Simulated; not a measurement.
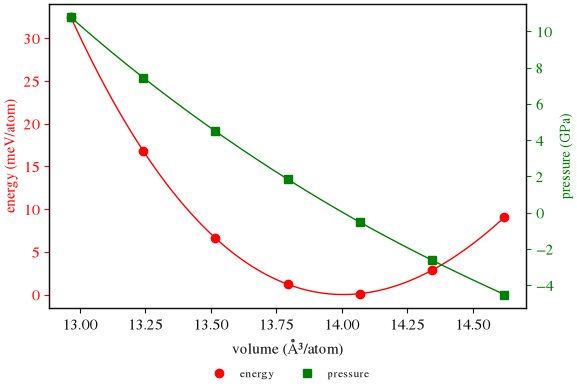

Plotted: energy and pressure against volume for Cu₃N, space group Pm-3m (No. 221).

The given structure:
```yaml
crystal:
  lattice:
    - [3.80700, 0.00000, 0.00000]
    - [0.00000, 3.80700, 0.00000]
    - [0.00000, 0.00000, 3.80700]
  atoms:
    - { symbol: Cu, position: [0.00000, 0.00000, 0.50000] }
    - { symbol: Cu, position: [0.00000, 0.50000, 0.00000] }
    - { symbol: Cu, position: [0.50000, 0.00000, 0.00000] }
    - { symbol: N, position: [0.00000, 0.00000, 0.00000] }
```

Calculation: plane-wave DFT, no spin polarisation; energies at scaled volumes of the given cell, shape and fractions fixed, counted from the fit's minimum, third-order Birch-Murnaghan fit. Level: PBE.

k mesh 7×7×7; occupations Fermi–Dirac; smearing width 0.05 eV; potentials built-in PAW; wave cutoff 420 eV; density cutoff 1680 eV.

> What equilibrium volume and bulk modulus follow from the curve?

A third-order Birch–Murnaghan fit gives V0 = 14.01 Å³/atom, B0 = 116 GPa and B′ = 4.7.

> How does the pressure vary with volume?

It falls from 10.77 GPa at volume 12.97 Å³/atom to −4.52 GPa at 14.62 Å³/atom, and changes sign near 14.01 Å³/atom.

A run of the PBE equation of state behind this (4 atoms in its input) needed 14 s of wall time on one thread of Intel Xeon at 2.3 GHz. The host was shared, so the time is rough. The program was a development build.
